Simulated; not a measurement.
# Single-point calculation of NiSi (part 1 of 2)

The run: single-point calculation of NiSi (Pmmn, 4 atoms in the cell). Method and program: DFT, PBE, PAW with the program's default frozen-core files, scalar-relativistic, spin-polarised.

The structure derives from an entry of the Crystallography Open Database. It belongs to a series of runs on one base structure; here: free moments from the typed start, PAW files. Figures and captions count atoms from 1; the log counts them from 0 in places.

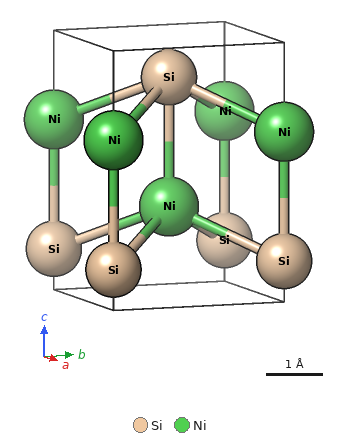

Figure 1. The structure as given in the input (ball-and-stick view of the cell of the calculation, seen slightly off an axis).

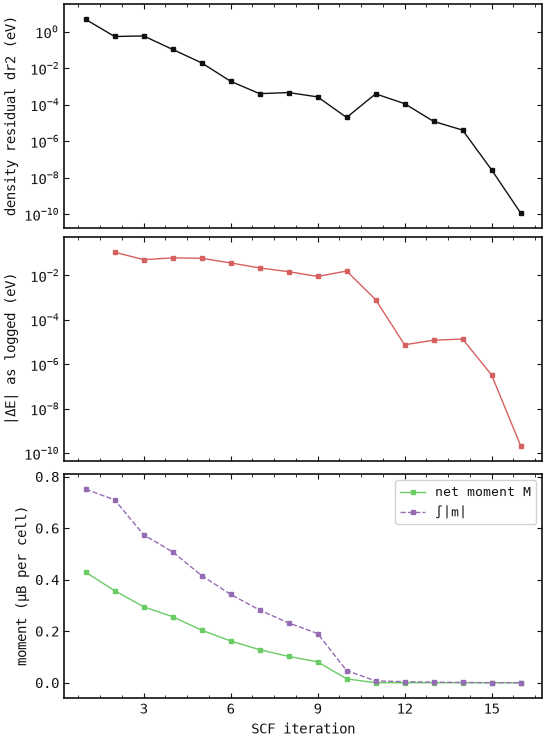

Figure 2. Convergence of the self-consistent field: density residual dr2, size of the energy change and magnetic moment against the SCF iteration. The residual comes down, with one marked jump up, by a factor of about 20, at step 11. The net moment goes from 0.4 to 0.0 μB per cell, and ∫|m| falls to zero.

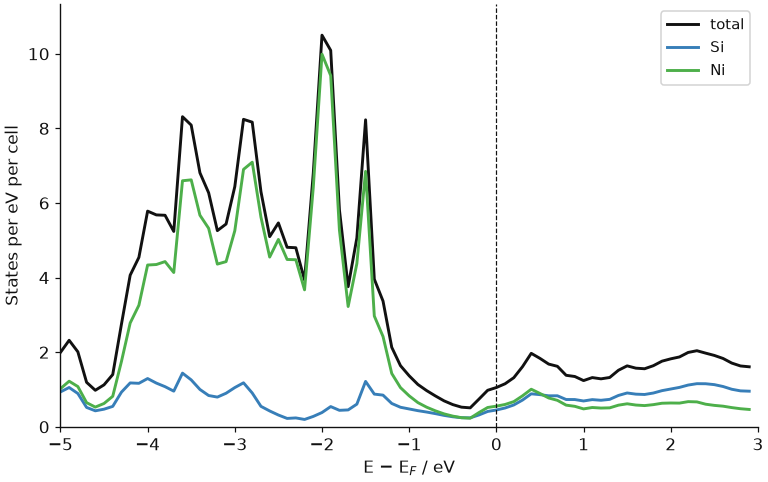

Figure 3. Density of states (projected on Löwdin-orthogonalised atomic shells), with energies from the Fermi level. There are states at the Fermi level: a metal at this level of theory.

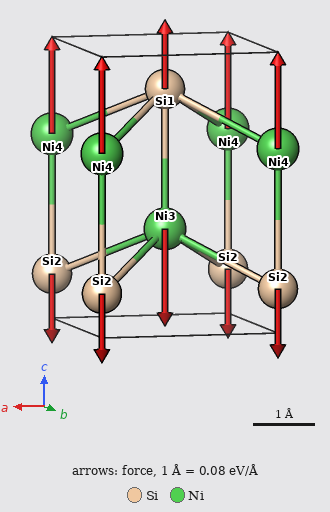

Figure 4. Forces on the atoms as red arrows (ball-and-stick view of the cell of the calculation, seen at an oblique angle; atoms are numbered from 1 in the order of the input). The largest act on Ni3, Ni4 (0.13 eV/Å); Si1, Si2 (0.09 eV/Å). The geometry is not a stationary point of this energy.

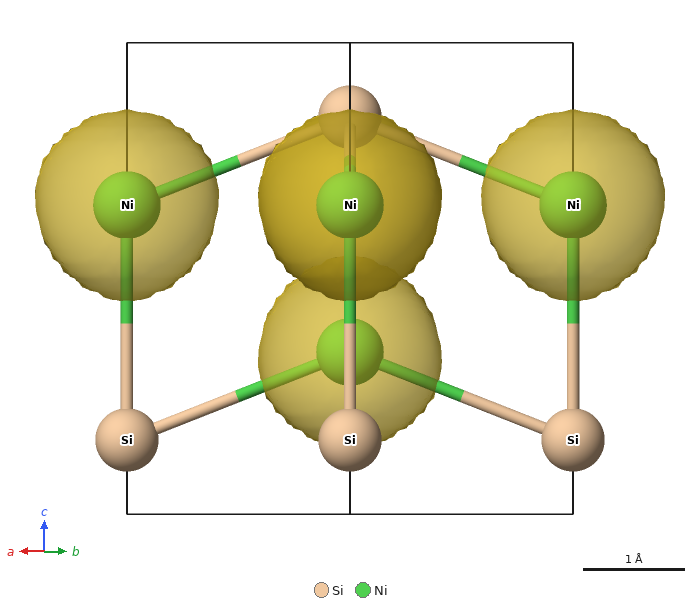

Figure 5. Isosurface of the valence charge density (pseudo) at 0.6 e/Å³ (yellow), seen along [110]. Sticks mark near contacts. The outline is the cell set on symmetry axes. At this value the density breaks into separate islands; it holds about 70 % of the electrons treated as valence (semicore included). It is pinched off along the Si–Ni (2.34 Å) and Si–Ni (2.40 Å) contacts. On the grid the lowest density along these lines, outside the cores, is 0.43 e/Å³ (Si–Ni, 2.34 Å) and 0.41 e/Å³ (Si–Ni, 2.40 Å). The fields are those of the smooth PAW valence density.

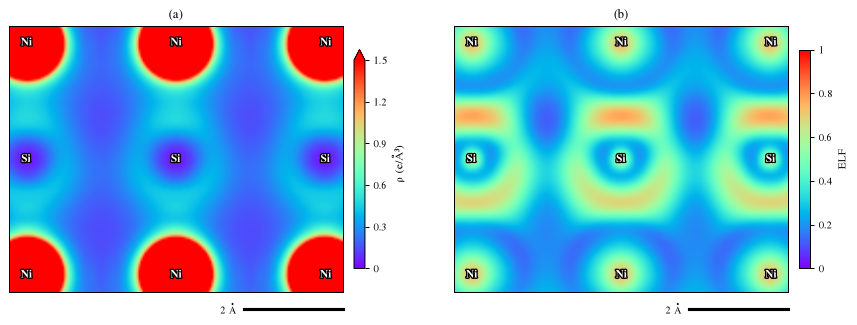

Figure 6. (a) valence pseudo-density; (b) ELF on the (010) plane of the conventional cell. The section cuts through Si and Ni sites. Si–Ni (2.36 Å): ρ is about 0.47 e/Å³ halfway; the ELF is about 0.50 at the midpoint. Away from the nuclei the density in this plane falls to 0.15 e/Å³ at its lowest. The strong features right at Ni lie inside the PAW spheres (semicore, d or f shells) and say nothing about bonding.

These pictures come from the run below.

## Input file
```yaml
crystal:
  lattice:
    - [3.02662, 0.0, 0.0]
    - [0.0, 3.2735, 0.0]
    - [0.0, 0.0, 4.69776]
  atoms:
    - { symbol: Si, position: [0.5, 0.5, 0.8423] }
    - { symbol: Si, position: [0.0, 0.0, 0.1577] }
    - { symbol: Ni, position: [0.5, 0.5, 0.34422], spin: 1.5 }
    - { symbol: Ni, position: [0.0, 0.0, 0.65578], spin: 1.5 }
magnetization:
  spin_polarized: true
kpoints:
  mp_grid: { grid: [11, 10, 7] }
scf:
  occupations: { method: fermi_dirac, width: 0.08 }
  lower_state_search: "off"
hamiltonian:
  xc: pbe
  pseudopotentials: { kind: paw }
output:
  forces: true
  stress: true
  eigenvalues: true
  populations: true
  dos: { projected: true, de: 0.1, e_range: [-8, 5] }
  write_density: true
  write_potential: true
  elf: true
  volumetric_format: npy
```

Command:
```bash
dft run input.yaml --threads 2 --pin off --max-ram 6144MiB --backend cpu --events-out ev --progress --plain --runs-dir out
```

## The program's output
```
Engine: dft, x86_64-unknown-linux-gnu
Pseudopotentials: kind: paw
Pseudopotential: Si, paw, valence charge 4, recommended cutoff 420 eV (normal), Si.paw
Pseudopotential: Ni, paw, valence charge 18, recommended cutoff 420 eV (normal), Ni.paw
Functional definition: PBE
  parameter kappa = 0.804
  parameter beta = 0.06672455060314922
  exchange = pbe_x(kappa = kappa, mu = beta*pi^2/3)
  correlation = pbe_c(beta = beta)
Crystal: 4 atoms, lattice volume = 46.544 Å³
Basis set: ecut = 420 eV, 915 PW (Γ), exchange–correlation on 48×48×64 points (8 copies of the dense FFT grid, shifted against one another)
Bands: 29, of which v1, the nominal top of the filled ones, is band 22 counted from 1 (21 counted from 0)
Symmetry: 8 space group operations
Space group: Pmmn (ITA 59), of the structure as read, at distance tolerance 3.6e-5 Å
Magnetic group: BNS 59.405 (UNI 503), of the structure as read, at distance tolerance 3.6e-5 Å
k-points: 144 of 770
Non-local potential: Si, projectors of the file, l = 0: 2, l = 1: 2, l = 2: 2
Non-local potential: Ni, projectors of the file, l = 0: 3, l = 1: 2, l = 2: 3, l = 3: 1
PAW form: soft (Blöchl's): semilocal exchange-correlation on the pseudo side does not see the compensation charge
PAW one-centre angular grid: Si, 110 points (default); XC on 64 Gauss nodes
PAW one-centre angular grid: Ni, 590 points (default); XC on 64 Gauss nodes
Initial density: superposition of atomic densities (chi_scale 0.1, normalization cell)
Starting moments: Σ|m| = 3 μB on 2 of 4 sites
Initial wavefunctions: pseudopotential atomic-orbital guess
Functional: x = pbe(κ = 0.804, μ = 0.2195149727645171), c = pbe(β = 0.06672455060314922)
```

Timing: the run behind this (4 atoms in its input) took 15 s (wall time) on 2 threads of Intel Xeon Platinum 8488C (Sapphire Rapids), with a peak memory of 0.59 GiB. The host was shared with other jobs. The program was a development build.
